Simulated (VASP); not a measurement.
## Run report: MgO, molecular dynamics (part 1 of 5)

MgO (Fm-3m, 16 atoms in the cell), computed with Kohn-Sham DFT of a periodic cell, optB88-vdW, VASP PAW PBE potentials, materialsproject, no spin polarisation (VASP 6.6.1).

The structure derives from a Materials Project entry.

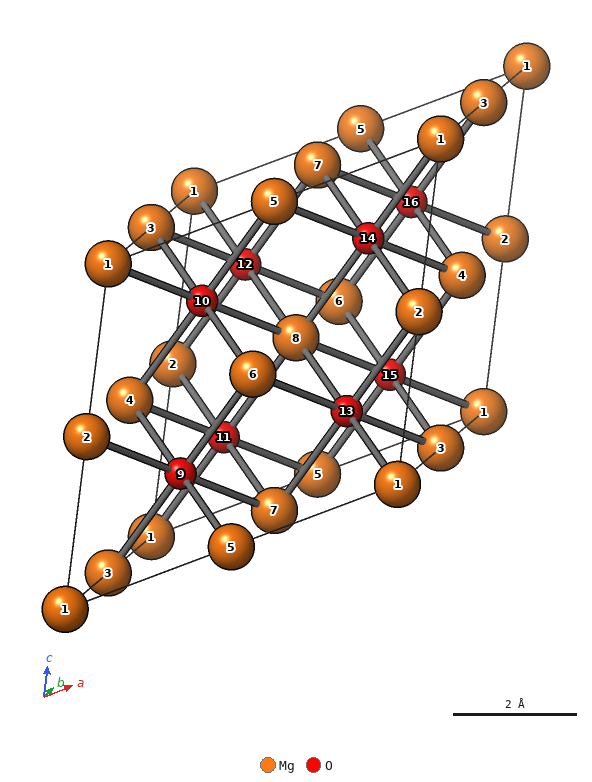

The structure as given in the input (ball-and-stick view of the cell of the calculation, seen slightly off an axis; atoms are numbered from 1 in the order of the input). Near neighbours in the crystal (not all of them lie inside the picture): Mg has 6 O at 2.10 Å; O has 6 Mg at 2.10 Å.

### INCAR
```
SYSTEM = MgO
AGGAC    = 0.0          
ALGO     = Fast           ! electronic algorithm
ANDERSEN_PROB= 0.0          
EDIFF    = 1E-5           ! SCF threshold, eV
ENCUT    = 420            ! plane-wave cutoff, eV
GGA      = BO             ! functional
IBRION   = 0              ! ionic algorithm
ISIF     = 2              ! what is computed and relaxed
ISMEAR   = -1             ! smearing method
ISYM     = 0            
LASPH    = .True.         ! aspherical terms in the spheres
LCHARG   = .False.        ! write CHGCAR
LREAL    = Auto         
LUSE_VDW = .True.       
LWAVE    = .False.        ! write WAVECAR
MAXMIX   = 10           
MDALGO   = 1            
NELM     = 80             ! most SCF steps
NELMIN   = 4            
NSW      = 50             ! ionic steps
PARAM1   = 0.1833333333 
PARAM2   = 0.22         
POTIM    = 2              ! step
PREC     = Normal         ! precision mode
RANDOM_SEED= 644618 0 0   
SIGMA    = 0.02           ! smearing width, eV
TEBEG    = 500          
TEEND    = 500
```

### KPOINTS
```
k-points
0
Gamma
  1 1 1
  0 0 0
```

### POSCAR
```
MgO
5.9312
    0.000000000000      0.707108643344      0.707108643344
    0.707108643344      0.000000000000      0.707108643344
    0.707108643344      0.707108643344      0.000000000000
Mg O
8 8
Direct
    0.0000000000      0.0000000000      0.0000000000
    0.0000000000      0.0000000000      0.5000000000
    0.0000000000      0.5000000000      0.0000000000
    0.0000000000      0.5000000000      0.5000000000
    0.5000000000      0.0000000000      0.0000000000
    0.5000000000      0.0000000000      0.5000000000
    0.5000000000      0.5000000000      0.0000000000
    0.5000000000      0.5000000000      0.5000000000
    0.2500000000      0.2500000000      0.2500000000
    0.2500000000      0.2500000000      0.7500000000
    0.2500000000      0.7500000000      0.2500000000
    0.2500000000      0.7500000000      0.7500000000
    0.7500000000      0.2500000000      0.2500000000
    0.7500000000      0.2500000000      0.7500000000
    0.7500000000      0.7500000000      0.2500000000
    0.7500000000      0.7500000000      0.7500000000
```

Launched with:
```bash
cat potpaw_PBE.64/Mg_pv/POTCAR potpaw_PBE.64/O/POTCAR > POTCAR
mpirun -np 1 vasp_std > vasp.out
```

### OSZICAR
```
N       E                     dE             d eps       ncg     rms          rms(c)
DAV:   1     0.126149385469E+04    0.12615E+04   -0.67499E+04   158   0.167E+03
DAV:   2     0.590898345086E+00   -0.12609E+04   -0.12112E+04   153   0.525E+02
DAV:   3    -0.737982414367E+02   -0.74389E+02   -0.73853E+02   156   0.138E+02
DAV:   4    -0.754079518042E+02   -0.16097E+01   -0.16054E+01   156   0.189E+01
DAV:   5    -0.754515757298E+02   -0.43624E-01   -0.43551E-01   148   0.275E+00    0.235E+01
RMM:   6    -0.581125939077E+02    0.17339E+02   -0.83811E+01   134   0.255E+01    0.630E+00
RMM:   7    -0.582297242557E+02   -0.11713E+00   -0.56954E+00   134   0.742E+00    0.477E+00
RMM:   8    -0.582140697833E+02    0.15654E-01   -0.63080E-01   134   0.450E+00    0.938E-01
RMM:   9    -0.581966662054E+02    0.17404E-01   -0.38971E-02   134   0.962E-01    0.519E-01
RMM:  10    -0.582089722382E+02   -0.12306E-01   -0.20042E-01   148   0.130E+00    0.727E-01
RMM:  11    -0.581963614200E+02    0.12611E-01   -0.34073E-02   134   0.610E-01    0.266E-01
RMM:  12    -0.581959552518E+02    0.40617E-03   -0.13516E-02   134   0.382E-01    0.275E-02
RMM:  13    -0.581960816927E+02   -0.12644E-03   -0.77115E-04   110   0.101E-01    0.329E-02
RMM:  14    -0.581961063237E+02   -0.24631E-04   -0.48263E-04   108   0.598E-02    0.434E-03
RMM:  15    -0.581961079278E+02   -0.16041E-05   -0.25394E-05    69   0.170E-02
      1 T=   500. E= -.57226653E+02 F= -.58196108E+02 E0= -.58196108E+02  EK= 0.96945E+00 SP= 0.00E+00 SK= 0.00E+00
       N       E                     dE             d eps       ncg     rms          rms(c)
DAV:   1    -0.581281596061E+02    0.67947E-01   -0.37149E+01   145   0.323E+01    0.476E-01
RMM:   2    -0.581755094716E+02   -0.47350E-01   -0.52510E-01   139   0.431E+00    0.258E-01
RMM:   3    -0.581785580910E+02   -0.30486E-02   -0.60591E-02   134   0.167E+00    0.162E-01
RMM:   4    -0.581790153437E+02   -0.45725E-03   -0.14642E-02   134   0.817E-01    0.824E-02
RMM:   5    -0.581791815970E+02   -0.16625E-03   -0.32066E-03   136   0.392E-01    0.403E-02
RMM:   6    -0.581795515863E+02   -0.36999E-03   -0.34159E-03   134   0.286E-01    0.106E-01
RMM:   7    -0.581792527393E+02    0.29885E-03   -0.11319E-03   134   0.171E-01    0.348E-02
RMM:   8    -0.581792920945E+02   -0.39355E-04   -0.94480E-05   125   0.649E-02    0.436E-02
RMM:   9    -0.581793361208E+02   -0.44026E-04   -0.10872E-03   130   0.103E-01    0.522E-02
RMM:  10    -0.581792752653E+02    0.60856E-04   -0.18419E-04   118   0.448E-02    0.191E-02
RMM:  11    -0.581792737050E+02    0.15603E-05   -0.12224E-04   112   0.348E-02    0.726E-03
RMM:  12    -0.581792725018E+02    0.12032E-05   -0.11089E-05    79   0.127E-02
      2 T=   491. E= -.57227373E+02 F= -.58179273E+02 E0= -.58179273E+02  EK= 0.95190E+00 SP= 0.00E+00 SK= 0.00E+00
       N       E                     dE             d eps       ncg     rms          rms(c)
DAV:   1    -0.581225718986E+02    0.56702E-01   -0.16991E-01   161   0.533E+00    0.107E-01
RMM:   2    -0.581267337047E+02   -0.41618E-02   -0.42511E-02   134   0.111E+00    0.552E-02
RMM:   3    -0.581270573796E+02   -0.32367E-03   -0.35953E-03   135   0.343E-01    0.561E-02
RMM:   4    -0.581270496548E+02    0.77248E-05   -0.54821E-04   148   0.130E-01    0.380E-02
RMM:   5    -0.581270401267E+02    0.95281E-05   -0.14228E-04   136   0.637E-02    0.209E-02
RMM:   6    -0.581270382392E+02    0.18875E-05   -0.53033E-05   103   0.344E-02
      3 T=   464. E= -.57226981E+02 F= -.58127038E+02 E0= -.58127038E+02  EK= 0.90006E+00 SP= 0.00E+00 SK= 0.00E+00
       N       E                     dE             d eps       ncg     rms          rms(c)
DAV:   1    -0.580396371643E+02    0.87403E-01   -0.31365E-01   185   0.515E+00    0.119E-01
RMM:   2    -0.580447495029E+02   -0.51123E-02   -0.52711E-02   134   0.119E+00    0.117E-01
RMM:   3    -0.580447205748E+02    0.28928E-04   -0.44368E-03   135   0.366E-01    0.566E-02
RMM:   4    -0.580447584704E+02   -0.37896E-04   -0.10451E-03   142   0.155E-01    0.495E-02
RMM:   5    -0.580447662466E+02   -0.77762E-05   -0.18216E-04   137   0.670E-02    0.409E-02
RMM:   6    -0.580447869322E+02   -0.20686E-04   -0.13481E-04   112   0.464E-02    0.397E-02
RMM:   7    -0.580447716290E+02    0.15303E-04   -0.31494E-05    96   0.239E-02    0.251E-02
RMM:   8    -0.580447643122E+02    0.73167E-05   -0.35596E-05    93   0.178E-02
      4 T=   422. E= -.57226526E+02 F= -.58044764E+02 E0= -.58044764E+02  EK= 0.81824E+00 SP= 0.00E+00 SK= 0.00E+00
       N       E                     dE             d eps       ncg     rms          rms(c)
DAV:   1    -0.579378689857E+02    0.10690E+00   -0.41055E-02   185   0.403E+00    0.539E-02
RMM:   2    -0.579399177886E+02   -0.20488E-02   -0.19404E-02   134   0.798E-01    0.369E-02
RMM:   3    -0.579400907485E+02   -0.17296E-03   -0.16560E-03   133   0.243E-01    0.298E-02
RMM:   4    -0.579401577048E+02   -0.66956E-04   -0.73225E-04   144   0.122E-01    0.543E-02
RMM:   5    -0.579401101275E+02    0.47577E-04   -0.14721E-04   125   0.608E-02    0.235E-02
RMM:   6    -0.579401102579E+02   -0.13039E-06   -0.13151E-04   107   0.410E-02    0.992E-03
RMM:   7    -0.579401089251E+02    0.13328E-05   -0.11421E-05    79   0.160E-02
      5 T=   368. E= -.57226025E+02 F= -.57940109E+02 E0= -.57940109E+02  EK= 0.71408E+00 SP= 0.00E+00 SK= 0.00E+00
       N       E                     dE             d eps       ncg     rms          rms(c)
DAV:   1    -0.578205168594E+02    0.11959E+00   -0.19941E-02   201   0.354E+00    0.120E-01
RMM:   2    -0.578218252839E+02   -0.13084E-02   -0.15723E-02   134   0.691E-01    0.164E-02
RMM:   3    -0.578220149632E+02   -0.18968E-03   -0.17829E-03   150   0.218E-01    0.360E-02
RMM:   4    -0.578219984348E+02    0.16528E-04   -0.19378E-04   136   0.830E-02    0.249E-02
RMM:   5    -0.578219957329E+02    0.27020E-05   -0.47564E-05   102   0.394E-02
      6 T=   308. E= -.57225068E+02 F= -.57821996E+02 E0= -.57821996E+02  EK= 0.59693E+00 SP= 0.00E+00 SK= 0.00E+00
       N       E                     dE             d eps       ncg     rms          rms(c)
DAV:   1    -0.577002033644E+02    0.12180E+00   -0.13073E-02   204   0.316E+00    0.304E-02
RMM:   2    -0.577010835268E+02   -0.88016E-03   -0.87262E-03   134   0.549E-01    0.363E-02
RMM:   3    -0.577011470238E+02   -0.63497E-04   -0.74985E-04   130   0.167E-01    0.221E-02
RMM:   4    -0.577011587788E+02   -0.11755E-04   -0.27127E-04   141   0.790E-02    0.146E-02
RMM:   5    -0.577011583707E+02    0.40813E-06   -0.31682E-05    92   0.333E-02
      7 T=   246. E= -.57223963E+02 F= -.57701158E+02 E0= -.57701158E+02  EK= 0.47719E+00 SP= 0.00E+00 SK= 0.00E+00
       N       E                     dE             d eps       ncg     rms          rms(c)
DAV:   1    -0.575882655306E+02    0.11289E+00   -0.95661E-03   196   0.278E+00    0.957E-02
RMM:   2    -0.575890426586E+02   -0.77713E-03   -0.89714E-03   134   0.511E-01    0.258E-02
RMM:   3    -0.575891330214E+02   -0.90363E-04   -0.97935E-04   142   0.158E-01    0.176E-02
RMM:   4    -0.575891447334E+02   -0.11712E-04   -0.17226E-04   139   0.613E-02    0.160E-02
RMM:   5    -0.575891422747E+02    0.24587E-05   -0.20231E-05    83   0.263E-02
      8 T=   189. E= -.57223058E+02 F= -.57589142E+02 E0= -.57589142E+02  EK= 0.36608E+00 SP= 0.00E+00 SK= 0.00E+00
       N       E                     dE             d eps       ncg     rms          rms(c)
DAV:   1    -0.574965053738E+02    0.92639E-01   -0.62807E-03   180   0.239E+00    0.292E-02
RMM:   2    -0.574969694444E+02   -0.46407E-03   -0.46169E-03   134   0.394E-01    0.117E-02
RMM:   3    -0.574970100921E+02   -0.40648E-04   -0.37990E-04   129   0.118E-01    0.751E-03
RMM:   4    -0.574970162496E+02   -0.61575E-05   -0.68420E-05   112   0.469E-02
      9 T=   142. E= -.57222335E+02 F= -.57497016E+02 E0= -.57497016E+02  EK= 0.27468E+00 SP= 0.00E+00 SK= 0.00E+00
       N       E                     dE             d eps       ncg     rms          rms(c)
DAV:   1    -0.574329201251E+02    0.64090E-01   -0.52342E-03   204   0.208E+00    0.371E-02
RMM:   2    -0.574333689277E+02   -0.44880E-03   -0.42390E-03   134   0.357E-01    0.180E-02
RMM:   3    -0.574334251057E+02   -0.56178E-04   -0.63713E-04   142   0.122E-01    0.224E-02
RMM:   4    -0.574334200325E+02    0.50731E-05   -0.67398E-05   107   0.440E-02
     10 T=   109. E= -.57221840E+02 F= -.57433420E+02 E0= -.57433420E+02  EK= 0.21158E+00 SP= 0.00E+00 SK= 0.00E+00
       N       E                     dE             d eps       ncg     rms          rms(c)
DAV:   1    -0.574028568662E+02    0.30568E-01   -0.22287E-03   172   0.184E+00    0.386E-02
RMM:   2    -0.574030900544E+02   -0.23319E-03   -0.25269E-03   134   0.297E-01    0.219E-02
RMM:   3    -0.574031108266E+02   -0.20772E-04   -0.26106E-04   132   0.958E-02    0.151E-02
RMM:   4    -0.574031138095E+02   -0.29829E-05   -0.66010E-05   120   0.423E-02
     11 T=    94. E= -.57221800E+02 F= -.57403114E+02 E0= -.57403114E+02  EK= 0.18131E+00 SP= 0.00E+00 SK= 0.00E+00
       N       E                     dE             d eps       ncg     rms          rms(c)
DAV:   1    -0.574053951123E+02   -0.22843E-02   -0.16845E-03   172   0.184E+00    0.403E-02
RMM:   2    -0.574056065902E+02   -0.21148E-03   -0.25499E-03   134   0.292E-01    0.223E-02
RMM:   3    -0.574056252605E+02   -0.18670E-04   -0.25977E-04   135   0.955E-02    0.147E-02
RMM:   4    -0.574056265434E+02   -0.12829E-05   -0.50909E-05   112   0.411E-02
     12 T=    95. E= -.57222181E+02 F= -.57405627E+02 E0= -.57405627E+02  EK= 0.18345E+00 SP= 0.00E+00 SK= 0.00E+00
       N       E                     dE             d eps       ncg     rms          rms(c)
DAV:   1    -0.574353746186E+02   -0.29749E-01   -0.17533E-03   172   0.198E+00    0.108E-02
RMM:   2    -0.574355899088E+02   -0.21529E-03   -0.21361E-03   134   0.278E-01    0.133E-02
RMM:   3    -0.574356127562E+02   -0.22847E-04   -0.22897E-04   127   0.946E-02    0.100E-02
RMM:   4    -0.574356166606E+02   -0.39044E-05   -0.41806E-05   101   0.411E-02
     13 T=   110. E= -.57222967E+02 F= -.57435617E+02 E0= -.57435617E+02  EK= 0.21265E+00 SP= 0.00E+00 SK= 0.00E+00
       N       E                     dE             d eps       ncg     rms          rms(c)
DAV:   1    -0.574835215952E+02   -0.47909E-01   -0.24148E-03   196   0.221E+00    0.201E-02
RMM:   2    -0.574837888663E+02   -0.26727E-03   -0.26839E-03   134   0.303E-01    0.123E-02
RMM:   3    -0.574838255641E+02   -0.36698E-04   -0.31979E-04   133   0.104E-01    0.122E-02
RMM:   4    -0.574838290905E+02   -0.35264E-05   -0.45287E-05   100   0.420E-02
     14 T=   134. E= -.57223901E+02 F= -.57483829E+02 E0= -.57483829E+02  EK= 0.25993E+00 SP= 0.00E+00 SK= 0.00E+00
       N       E                     dE             d eps       ncg     rms          rms(c)
DAV:   1    -0.575390415573E+02   -0.55216E-01   -0.30449E-03   188   0.246E+00    0.491E-02
RMM:   2    -0.575393981316E+02   -0.35657E-03   -0.35771E-03   134   0.345E-01    0.496E-02
RMM:   3    -0.575394581166E+02   -0.59985E-04   -0.64316E-04   134   0.143E-01    0.486E-02
RMM:   4    -0.575394453015E+02    0.12815E-04   -0.20735E-04   149   0.693E-02    0.397E-02
RMM:   5    -0.575394128065E+02    0.32495E-04   -0.26638E-04   135   0.583E-02    0.224E-02
RMM:   6    -0.575394030330E+02    0.97735E-05   -0.44071E-05   102   0.257E-02
     15 T=   162. E= -.57224669E+02 F= -.57539403E+02 E0= -.57539403E+02  EK= 0.31473E+00 SP= 0.00E+00 SK= 0.00E+00
       N       E                     dE             d eps       ncg     rms          rms(c)
DAV:   1    -0.575919594333E+02   -0.52547E-01   -0.28091E-03   196   0.271E+00    0.441E-02
RMM:   2    -0.575923002136E+02   -0.34078E-03   -0.36245E-03   134   0.348E-01    0.225E-02
RMM:   3    -0.575923355163E+02   -0.35303E-04   -0.43466E-04   134   0.121E-01    0.121E-02
RMM:   4    -0.575923385498E+02   -0.30335E-05   -0.75648E-05   112   0.515E-02
     16 T=   189. E= -.57225214E+02 F= -.57592339E+02 E0= -.57592339E+02  EK= 0.36712E+00 SP= 0.00E+00 SK= 0.00E+00
       N       E                     dE             d eps       ncg     rms          rms(c)
DAV:   1    -0.576345834695E+02   -0.42248E-01   -0.22370E-03   204   0.284E+00    0.360E-02
RMM:   2    -0.576349758878E+02   -0.39242E-03   -0.43909E-03   134   0.397E-01    0.211E-02
RMM:   3    -0.576350226082E+02   -0.46720E-04   -0.51617E-04   126   0.135E-01    0.171E-02
RMM:   4    -0.576350284751E+02   -0.58669E-05   -0.93137E-05   110   0.601E-02
     17 T=   211. E= -.57225584E+02 F= -.57635028E+02 E0= -.57635028E+02  EK= 0.40944E+00 SP= 0.00E+00 SK= 0.00E+00
       N       E                     dE             d eps       ncg     rms          rms(c)
DAV:   1    -0.576631969914E+02   -0.28174E-01   -0.10156E-03   204   0.285E+00    0.220E-02
RMM:   2    -0.576634757498E+02   -0.27876E-03   -0.27056E-03   134   0.315E-01    0.138E-02
RMM:   3    -0.576635098500E+02   -0.34100E-04   -0.33801E-04   135   0.108E-01    0.118E-02
RMM:   4    -0.576635128835E+02   -0.30336E-05   -0.67996E-05   106   0.514E-02
     18 T=   226. E= -.57225568E+02 F= -.57663513E+02 E0= -.57663513E+02  EK= 0.43794E+00 SP= 0.00E+00 SK= 0.00E+00
       N       E                     dE             d eps       ncg     rms          rms(c)
DAV:   1    -0.576772703500E+02   -0.13761E-01   -0.13278E-03   228   0.288E+00    0.222E-02
RMM:   2    -0.576776108223E+02   -0.34047E-03   -0.33317E-03   134   0.333E-01    0.308E-02
RMM:   3    -0.576776206885E+02   -0.98662E-05   -0.31556E-04   128   0.111E-01    0.230E-02
RMM:   4    -0.576776157999E+02    0.48886E-05   -0.62548E-05   104   0.492E-02
     19 T=   233. E= -.57225052E+02 F= -.57677616E+02 E0= -.57677616E+02  EK= 0.45256E+00 SP= 0.00E+00 SK= 0.00E+00
       N       E                     dE             d eps       ncg     rms          rms(c)
DAV:   1    -0.576799063563E+02   -0.22857E-02   -0.11141E-03   196   0.287E+00    0.204E-02
RMM:   2    -0.576801916209E+02   -0.28526E-03   -0.26898E-03   134   0.307E-01    0.222E-02
RMM:   3    -0.576802181155E+02   -0.26495E-04   -0.34229E-04   127   0.110E-01    0.135E-02
RMM:   4    -0.576802240262E+02   -0.59107E-05   -0.77852E-05   106   0.522E-02
     20 T=   235. E= -.57224154E+02 F= -.57680224E+02 E0= -.57680224E+02  EK= 0.45607E+00 SP= 0.00E+00 SK= 0.00E+00
       N       E                     dE             d eps       ncg     rms          rms(c)
DAV:   1    -0.576756609536E+02    0.45572E-02   -0.19811E-03   220   0.285E+00    0.228E-02
RMM:   2    -0.576759979681E+02   -0.33701E-03   -0.32767E-03   134   0.337E-01    0.219E-02
RMM:   3    -0.576760347504E+02   -0.36782E-04   -0.39726E-04   129   0.115E-01    0.200E-02
RMM:   4    -0.576760397498E+02   -0.49994E-05   -0.71215E-05   108   0.500E-02
     21 T=   234. E= -.57223060E+02 F= -.57676040E+02 E0= -.57676040E+02  EK= 0.45298E+00 SP= 0.00E+00 SK= 0.00E+00
       N       E                     dE             d eps       ncg     rms          rms(c)
DAV:   1    -0.576700604273E+02    0.59743E-02   -0.28736E-03   212   0.283E+00    0.344E-02
RMM:   2    -0.576704153096E+02   -0.35488E-03   -0.33888E-03   134   0.337E-01    0.399E-02
RMM:   3    -0.576704475947E+02   -0.32285E-04   -0.38597E-04   128   0.115E-01    0.354E-02
RMM:   4    -0.576704464314E+02    0.11633E-05   -0.86755E-05   119   0.531E-02
     22 T=   231. E= -.57221978E+02 F= -.57670446E+02 E0= -.57670446E+02  EK= 0.44847E+00 SP= 0.00E+00 SK= 0.00E+00
       N       E                     dE             d eps       ncg     rms          rms(c)
DAV:   1    -0.576680318154E+02    0.24158E-02   -0.30657E-03   204   0.282E+00    0.353E-02
RMM:   2    -0.576683844679E+02   -0.35265E-03   -0.37730E-03   134   0.355E-01    0.468E-02
RMM:   3    -0.576684241945E+02   -0.39727E-04   -0.47936E-04   140   0.124E-01    0.477E-02
RMM:   4    -0.576684248192E+02   -0.62466E-06   -0.86993E-05   118   0.513E-02
     23 T=   231. E= -.57221060E+02 F= -.57668425E+02 E0= -.57668425E+02  EK= 0.44736E+00 SP= 0.00E+00 SK= 0.00E+00
       N       E                     dE             d eps       ncg     rms          rms(c)
DAV:   1    -0.576729684591E+02   -0.45443E-02   -0.29432E-03   196   0.279E+00    0.770E-02
RMM:   2    -0.576733066501E+02   -0.33819E-03   -0.36412E-03   134   0.359E-01    0.757E-02
RMM:   3    -0.576732651173E+02    0.41533E-04   -0.61492E-04   137   0.138E-01    0.507E-02
RMM:   4    -0.576733130162E+02   -0.47899E-04   -0.22234E-04   145   0.762E-02    0.595E-02
RMM:   5    -0.576732777975E+02    0.35219E-04   -0.21184E-04   139   0.586E-02    0.483E-02
RMM:   6    -0.576732563772E+02    0.21420E-04   -0.29485E-05    90   0.258E-02    0.396E-02
RMM:   7    -0.576732264537E+02    0.29924E-04   -0.14420E-04   138   0.451E-02    0.132E-02
RMM:   8    -0.576732273110E+02   -0.85738E-06   -0.84781E-06    77   0.134E-02
     24 T=   233. E= -.57220617E+02 F= -.57673227E+02 E0= -.57673227E+02  EK= 0.45261E+00 SP= 0.00E+00 SK= 0.00E+00
       N       E                     dE             d eps       ncg     rms          rms(c)
DAV:   1    -0.576858388335E+02   -0.12612E-01   -0.35930E-03   204   0.280E+00    0.120E-01
```

Time and hardware: the optB88-vdW dynamics run behind this (16 atoms in its input) took 17 min on one MPI rank of Intel Xeon Platinum 8559C (Emerald Rapids). The host was shared with other jobs, which can slow a run.
